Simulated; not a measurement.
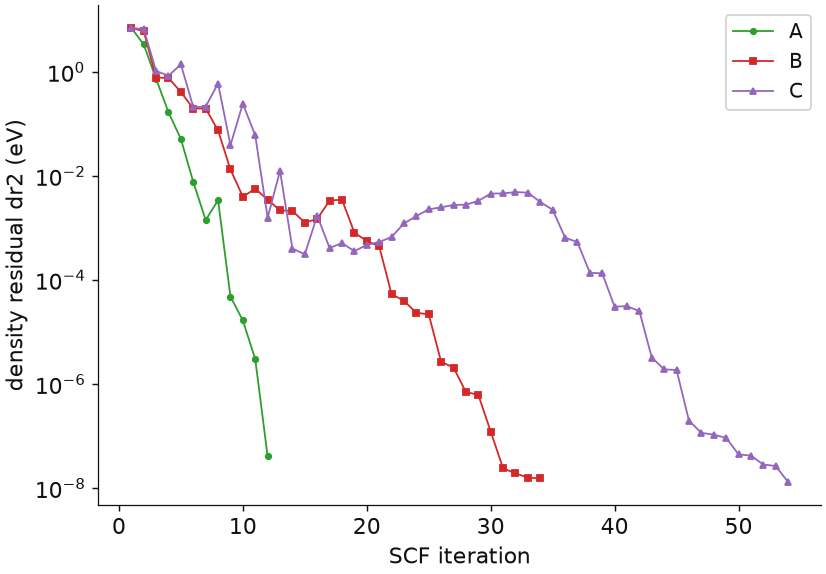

Convergence of one system under several settings.
The run: CoO (P3m1, 4 atoms in the cell), by the program, DFT r2SCAN, scalar-relativistic, plane waves, PAW; cutoff 500 eV, 12×12×6 k-mesh, Gaussian smearing of 0.02 eV, collinear spins.

### Which curve belongs to which setting?
1. mixing beta: 1.0
2. mixing beta: 0.05
3. mixing beta: 0.02

A is 1 (mixing beta: 1.0): it converged in 12 iterations.
B is 2 (mixing beta: 0.05): it converged in 34 iterations.
C is 3 (mixing beta: 0.02): it converged in 54 iterations.

Run times: 3 timed runs behind this (r2SCAN single point) needed 1.8 to 6.4 min of wall time each, on one thread of Intel Xeon at 2.5 GHz (Skylake/Cascade Lake). Shared hosts; development build.
